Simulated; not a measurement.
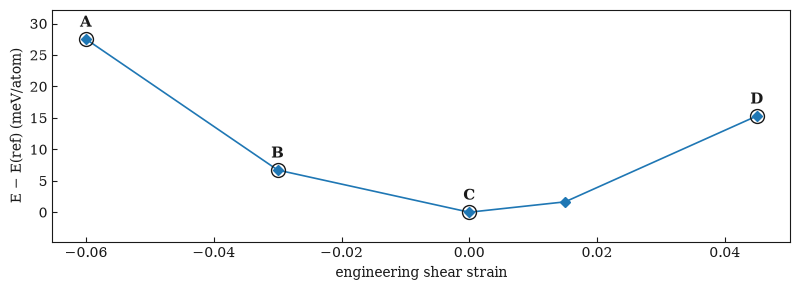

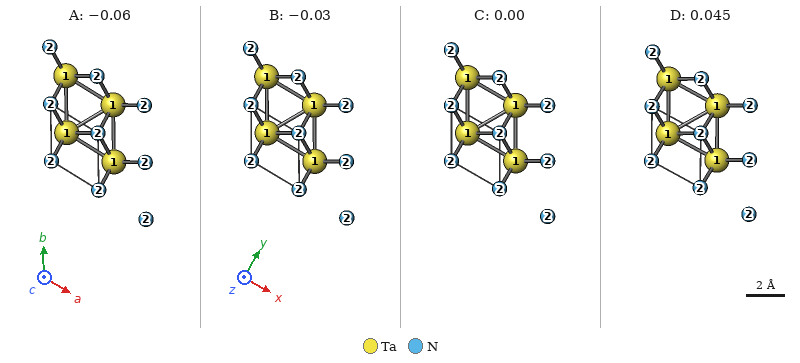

A crystal of TaN (P-6m2): the cell is strained in shear in the xy plane, with the atoms kept at their fractional coordinates. x, y and z are the Cartesian axes of the input. The lettered frames are marked on the plot. Style: ball-and-stick. Shown: the cell of the calculation, repeated 2 × 2 × 2 with one cell outlined, along the c axis.

Method: DFT PBEsol, scalar-relativistic, plane waves, PAW. (plane-wave cutoff 420 eV; k-point mesh 18 × 18 × 16; occupations gaussian; smearing width 0.15 eV; no spin polarisation). Energies (free energies at the smearing named) are counted from the cell as listed in its source, which wasn't relaxed.

Q: What does the scan show?

A: Of the computed points the lowest is at the strain 0.00, 0.0 meV/atom. The end points stand at 27.5 meV/atom (−0.06) and 15.3 meV/atom (0.045). The unrelaxed reference is under a pressure of −4.9 GPa. The distortion takes the space group from P-6m2 to Pm. At the strain −0.06 the cell of the drawing goes a 2.938 → 2.939 Å, b 2.938 → 3.015 Å, γ 120.0° → 122.6°.

Timing: 5 of the runs behind this (PBEsol single point; inputs of 2 atoms) needed 8.9 to 27 s of wall time each (median 27 s), on one thread of Arm Neoverse V2 (where recorded). Some hosts were shared, so the times are rough. The program was a development build.
